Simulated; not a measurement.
The coordinates of a crystal:

```cif
data_structure
_symmetry_space_group_name_H-M 'F -4 3 m'
_symmetry_Int_Tables_number 216
_cell_length_a 6.5642
_cell_length_b 6.5642
_cell_length_c 6.5642
_cell_angle_alpha 90.000
_cell_angle_beta 90.000
_cell_angle_gamma 90.000
_cell_volume 282.85
loop_
_atom_site_label
_atom_site_type_symbol
_atom_site_symmetry_multiplicity
_atom_site_Wyckoff_symbol
_atom_site_fract_x
_atom_site_fract_y
_atom_site_fract_z
_atom_site_occupancy
Cd1 Cd 4 a 0.00000 0.00000 0.00000 1
Te1 Te 4 c 0.25000 0.75000 0.75000 1
```

### Before looking at a picture, describe the arrangement of atoms.

The structure is one of CdTe. Space group F-43m (No. 216), lattice face-centred cubic. The structure type is zinc blende (sphalerite type). The cell comprises 4 formula units: 4 Cd, 4 Te. The coordination shell of Cd holds four Te in a tetrahedral arrangement at 2.84 Å. The neighbours of Te are four Cd in a tetrahedral arrangement at 2.84 Å. The bonds build a three-dimensional framework.

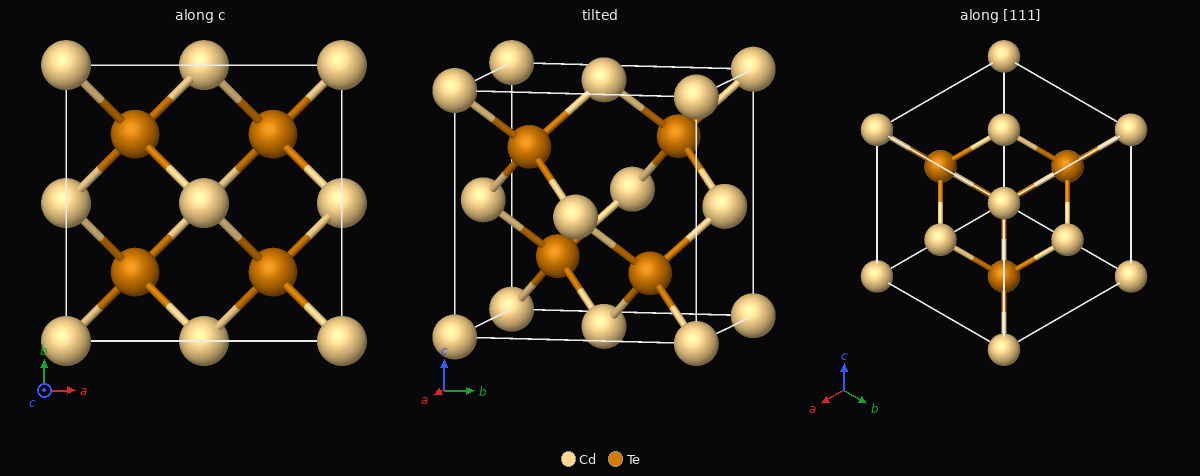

We look at a ball-and-stick model of the crystal along the c axis, slightly off an axis and along [111]. One conventional unit cell is framed, with atoms on its boundary repeated.

The cell started as a structure listed in the Materials Project. Earlier steps of the study may have refined or changed the cell and positions. A calculation with the program used it as input.

The PBE single point behind this (2 atoms in its input) needed 0.41 s on 8 threads of Intel Xeon 6975P-C (Granite Rapids), with a peak memory of 0.47 GiB. Command: `dft run input.yaml --threads 8 --pin off --max-ram 20480MiB --backend cpu --events-out ev --progress --plain --runs-dir out`. The host was shared, and the program was a development build.
